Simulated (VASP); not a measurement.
ZnCl2, space group R-3m:H (No. 166), a = 3.774 Å, b = 3.774 Å, c = 17.765 Å, α = 90.00°, β = 90.00°, γ = 120.00°

| site | Wyckoff | x | y | z |
| --- | --- | --- | --- | --- |
| Zn | 3a | 0.0000 | 0.0000 | 0.0000 |
| Cl | 6c | 0.0000 | 0.0000 | 0.7500 |

Source: an entry of the Crystallography Open Database, as set up for an electronic-structure calculation.

**Describe the coordination of Zn.**

ZnCl6: an essentially ideal octahedron (coordination number 6, S = 0.03; next best trigonal prism, S = 16.6). Bonds: 6 × Zn–Cl 2.63 Å. The next neighbour, not counted, lies at 3.77 Å.

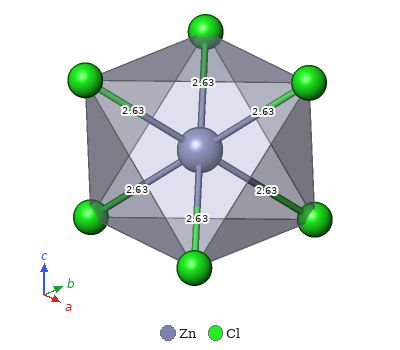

The polyhedron about Zn. The shape measure S (0 to 100) is the computed least-squares distance from an ideal polyhedron; S = 0 means ideal.

The PBE single point behind this (3 atoms in its input) took 3.3 min of wall time on one MPI rank of Intel Xeon Platinum 8488C (Sapphire Rapids). Launch command: `mpirun -np 1 vasp_std > vasp.out`. The host was shared with other jobs.
